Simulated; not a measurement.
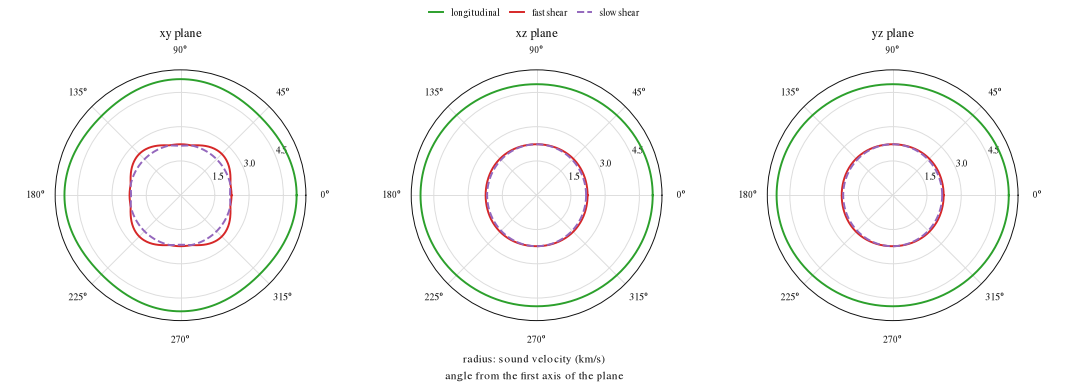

Method: elastic stress-strain coefficients at zero temperature from small strains of the given cell, Voigt order xx yy zz yz xz xy, Cartesian axes of the cell vectors; plane waves with PAW datasets, Γ-centred k mesh. Level: PBE, no spin polarisation.

```
         setting        value
     wave cutoff       420 eV
          k mesh     14×14×12
     occupations  Fermi–Dirac
  smearing width      0.15 eV
            ions      relaxed
strain amplitude        0.005
```

Structure:
```
CELL_PARAMETERS angstrom
3.05303 0.00000 0.00000
0.00000 3.05303 0.00000
0.00000 0.00000 3.40819
ATOMIC_POSITIONS crystal
Ta 0.50000 0.50000 0.50000
Ru 0.00000 0.00000 0.00000
```

Sound velocities against the direction of travel in the xy, xz and yz planes, from the elastic constants and the density for TaRu, space group P4/mmm (No. 123).

Along x the longitudinal wave runs at 5.08 km/s and the transverse ones at 2.23 and 2.17 km/s; along y the longitudinal wave runs at 5.08 km/s and the transverse ones at 2.23 and 2.17 km/s; along z the longitudinal wave runs at 4.86 km/s and the transverse ones at 2.23 and 2.23 km/s; along x + y they run at 4.90, 2.55 and 2.23 km/s (density 14.7 g/cm³). Over all directions E runs from 189 to 237 GPa, a ratio of 1.26. E is 237 GPa along x, 237 GPa along y and 189 GPa along z, and 198 GPa along the body diagonal x + y + z. The Hill averages are K = 260 GPa and G = 76 GPa, Poisson's ratio 0.37; K/G = 3.43, above Pugh's empirical 1.75, a sign of ductile behaviour in a metal.

Caveats: metal sensitive to the k mesh.

Cost: the PBE elastic-constant run behind this (2 atoms in its input) needed 3.7 min on one thread of Arm Neoverse V2, with a peak memory of 0.66 GiB. Command: `dft run input.yaml --threads 1 --pin off --max-ram 3072MiB --backend cpu --events-out ev --progress --plain --runs-dir out`. The host was shared, and the program was a development build.
